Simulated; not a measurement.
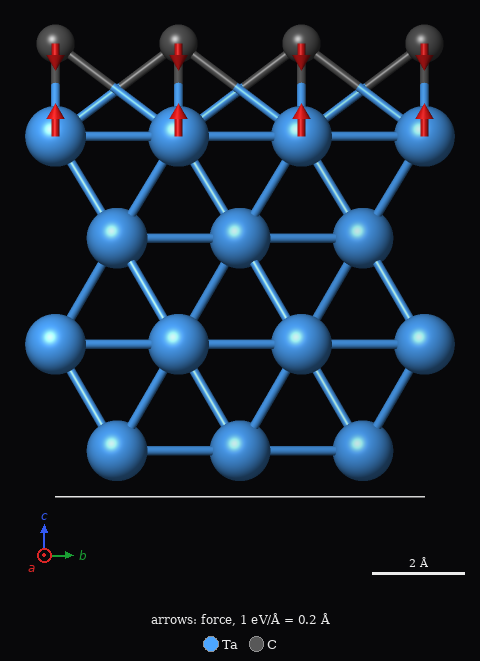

Starting geometry of a slab of composition Ta4C (cut from the Im-3m phase) with the computed forces as red arrows. A ball-and-stick model of the 3 × 3 repeat of the cell, outlined in the plane, without the vacuum, seen along the a axis.

Case: C put at a bridge Ta-Ta site. The slab is the (1 1 0) face of Ta with C on it. 2 atoms are held fixed.

Computed with DFT PBEsol, scalar-relativistic, plane waves, PAW.

Input file:
```yaml
crystal:
  lattice:
    - [2.8410132457, 0.0, 0.0]
    - [-0.9470044152, 2.6785329753, 0.0]
    - [0.0, 0.0, 25.9590328043]
  atoms:
    - { symbol: Ta, position: [0.5, 0.5, 0.3274390099] }
    - { symbol: Ta, position: [0.0, 0.0, 0.416798179] }
    - { symbol: Ta, position: [0.5, 0.5, 0.505847021] }
    - { symbol: Ta, position: [0.0, 0.0, 0.5912936051] }
    - { symbol: C, position: [0.5, 1.0, 0.6691085228] }
basis:
  ecutwfc: 420
kpoints:
  mp_grid: { grid: [11, 11, 1] }
hamiltonian:
  xc: pbesol
scf:
  occupations: { method: gaussian, width: 0.1 }
output:
  forces: true
  eigenvalues: true
relax:
  adjacent_minimum: "off"
  f_tol: 0.03
  max_steps: 70
  constraints: [{ sites: [0, 1] }]
efield:
  axis: 3
  dipole_correction: true
  ramp_width: 0.04
```

Command:
```bash
dft run input.yaml --threads 1 --pin off --max-ram 2560MiB --backend cpu --events-out ev --progress --plain --runs-dir out
```

### What follows when this structure is relaxed?

It isn't relaxed: the largest force vector, on Ta4, is 3.61 eV/Å. The final displacements follow the starting forces only in part (cosine between the two patterns 0.84). The atom that moves furthest is C5 (0.51 Å along the normal (−c)). Largest moves by element: C 0.51 Å, Ta 0.16 Å. The lattice vectors keep their values. Some distances before and after: Ta4–C5 2.469 → 1.958 Å, Ta4–C5 (another image) 3.388 → 3.036 Å, Ta3–Ta4 2.759 → 2.925 Å, Ta3–Ta4 (another image) 3.210 → 3.353 Å. Bond angles that change, for instance: Ta4–C5–Ta4 70.2° → 93.0°. The energy falls by 1.529 eV per cell of the calculation in 4 accepted moves (5 points after the start). Largest force component left free by the constraints: 3.6 eV/Å at the start, 0.015 eV/Å at the end. 1 step only repeated the SCF at the same geometry. Cost: 110 s on 1 thread of Intel(R) Xeon(R) 6975P-C (Granite Rapids), on a shared host, peak memory 0.67 GiB.

Limits of the set-up: the periodic images lie only 2.8 Å apart, so the values are limited by the cell's size.
